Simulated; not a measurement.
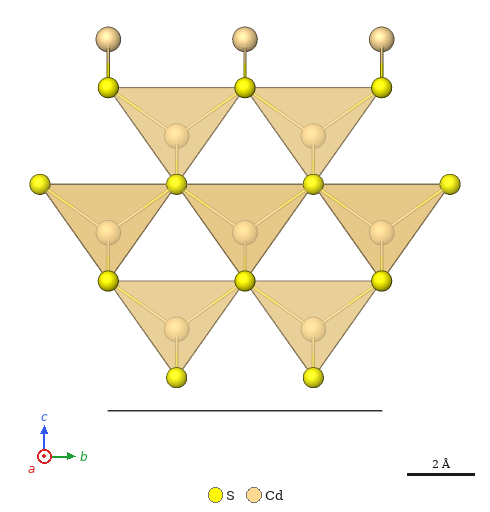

Starting structure of a slab of composition CdS (cut from the F-43m phase). A polyhedral model of the 1 × 2 repeat of the cell, outlined in the plane, without the vacuum, seen along the a axis.

Case: (1 0 0) slab, atoms relaxed. The slab is the (1 0 0) face of CdS.

All numbers below come from DFT PBEsol, scalar-relativistic, plane waves, PAW.

Input file:
```yaml
crystal:
  lattice:
    - [4.1183285457, 0.0, 0.0]
    - [0.0, 4.1183285457, 0.0]
    - [0.0, 0.0, 25.1923431464]
  atoms:
    - { symbol: S, position: [0.0, 0.5, 0.2977095047] }
    - { symbol: Cd, position: [0.5, 0.5, 0.3555067891] }
    - { symbol: S, position: [0.5, 0.0, 0.4133040734] }
    - { symbol: Cd, position: [0.0, 0.0, 0.4711013578] }
    - { symbol: S, position: [0.0, 0.5, 0.5288986422] }
    - { symbol: Cd, position: [0.5, 0.5, 0.5866959266] }
    - { symbol: S, position: [0.5, 0.0, 0.6444932109] }
    - { symbol: Cd, position: [0.0, 0.0, 0.7022904953] }
basis:
  ecutwfc: 420
kpoints:
  mp_grid: { grid: [7, 7, 1] }
hamiltonian:
  xc: pbesol
scf:
  occupations: { method: gaussian, width: 0.05 }
output:
  forces: true
  eigenvalues: true
relax:
  adjacent_minimum: "off"
  f_tol: 0.02
  max_steps: 60
efield:
  axis: 3
  dipole_correction: true
```

> Predict the outcome.

The energy falls by 86.0 meV per cell of the calculation in 4 geometry steps. Largest force component: 0.63 eV/Å at the start, 0.0017 eV/Å at the end. The largest move relative to the structure's centre is that of Cd2, 0.086 Å along the normal (−c). Largest moves by element: Cd 0.086 Å, S 0.070 Å. The cell stays as it was. Near-neighbour distances that change, for instance: S1–Cd2 2.522 → 2.446 Å, Cd2–S3 2.522 → 2.592 Å, Cd4–S5 2.522 → 2.580 Å, S3–Cd4 2.522 → 2.468 Å. Among the angles between lasting bonds that change: Cd2–S1–Cd2 109.5° → 114.7°, S1–Cd2–S1 109.5° → 114.7°, S7–Cd6–S7 109.5° → 105.2°. The run took of the order of 3 core-minutes on a shared host.

History of the run:

```tsv
step	E − E(0), meV/atom	largest force component, eV/Å
0	0.00	0.6309
1	-8.40	0.2460
2	-10.69	0.0430
3	-10.72	0.0268
4	-10.75	0.0017
```

After the run, drawn alike:

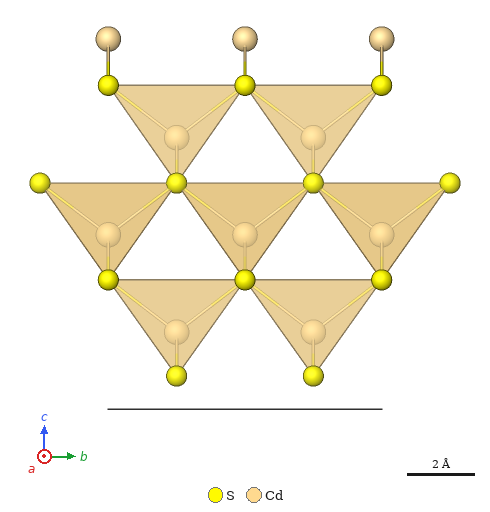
